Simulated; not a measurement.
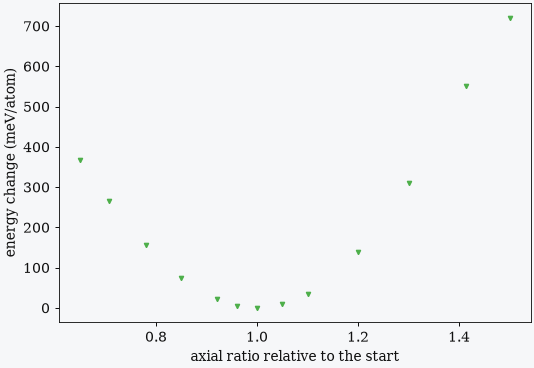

The picture above shows the energy change against relative axial ratio for GaP, space group F-43m (No. 216).

Structure:
```xyz
2
Lattice="0.0000 2.7252 2.7252 2.7252 0.0000 2.7252 2.7252 2.7252 0.0000" Properties=species:S:1:pos:R:3 pbc="T T T"
Ga    0.0000    0.0000    0.0000
P     4.0879    4.0879    4.0879
```

Method: deformation of a crystal at fixed volume, lengths along the axis scaled against those across it, fractional coordinates fixed, by plane-wave density functional theory with PAW datasets, free energies less that of the undisturbed cell, pressure positive in compression; scalar-relativistic. Level: r2SCAN, no spin polarisation.

- wave cutoff: 500 eV
- k mesh: 10×10×10
- occupations: Gaussian
- smearing width: 0.05 eV
- k shift: (0, 0, 0) (mesh steps)
- start: relaxed
- path: tetragonal
- axis direction: (0, 0, 1) (Cartesian unit vector)

From this curve and the settings, what does the calculation give for the pressure and gap on the k mesh at the same points?

The pressure goes from −4.588 GPa at relative axial ratio 0.650 to −1.086 GPa at 1.500, not monotonically, with a high of 0.043 GPa at 1.000. The gap on the k mesh is closed at 6 of the 13 points and is largest, 1.857 eV, at 1.000.

```
axial ratio relative to the start  pressure (GPa)  gap on the k mesh (eV)
                            0.650          -4.588                   0.000
                            0.707          -3.000                   0.000
                            0.780          -1.459                   0.000
                            0.850          -0.578                   0.367
                            0.920          -0.113                   1.052
                            0.960           0.007                   1.451
                            1.000           0.043                   1.857
                            1.050          -0.003                   1.607
                            1.100          -0.117                   1.367
                            1.200          -0.422                   0.831
                            1.300          -0.619                   0.000
                            1.414          -0.713                   0.000
                            1.500          -1.086                   0.000
```

Caveats: gap closes along the scan on a mesh chosen for the insulator.

Timing: 13 of the runs behind this (r2SCAN single point; inputs of 2 atoms) took 12 to 31 s of wall time each (median 23 s), on one thread of Intel Xeon at 2.5 GHz (Skylake/Cascade Lake). Launch command: `dft run input.yaml --threads 1 --pin off --max-ram 2560MiB --backend cpu --events-out ev --progress --plain --runs-dir out`. The hosts were shared, and the program was a development build.
